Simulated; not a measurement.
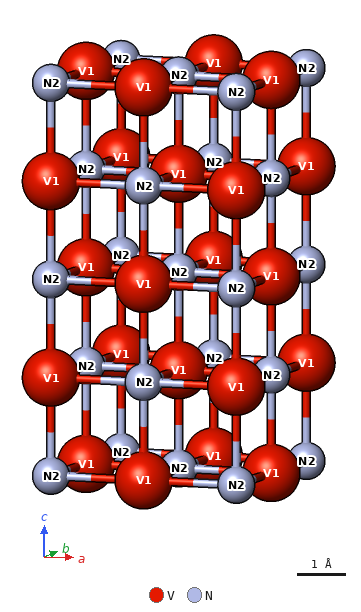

This is a symmetric starting cell of VN (made from another compound by putting V in place of Ta). A ball-and-stick model of the conventional cell (4 times the calculation's cell), repeated 1 × 1 × 2 with one cell outlined, seen slightly off an axis. Lengths and directions refer to the drawn axes.

These are results of DFT PBEsol, scalar-relativistic, plane waves, PAW, not measurements. Settings: plane-wave cutoff 420 eV; k-point mesh 18 × 18 × 18; occupations gaussian; smearing width 0.1 eV; collinear spin.

Change: All lengths are scaled by +1.4 % (volume +4.3 %), the atoms keeping their fractional coordinates. No relaxation follows. The starting cell wasn't computed here and needn't be at equilibrium, so the pressure needn't be due to the change alone.

Question: Predict the response.

Answer: The pressure is −30.8 GPa (not all of it need come from the change, since the unchanged cell can be under pressure at this level too). All forces vanish by symmetry. Some distances before and after: N–V 2.087 → 2.116 Å. The space group stays Fm-3m (No. 225).

The changed structure in the same view:

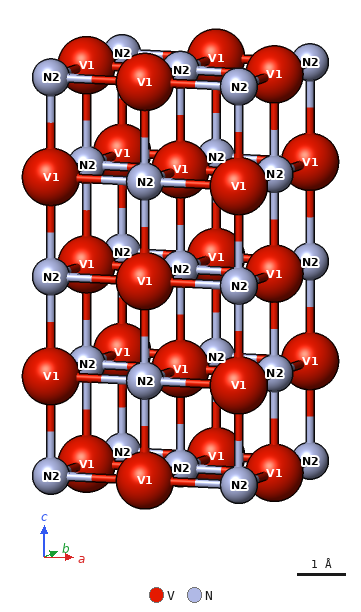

Time and hardware: the PBEsol single point behind this (2 atoms in its input) needed 4.6 s of wall time on one thread (processor not recorded). The program was a development build.
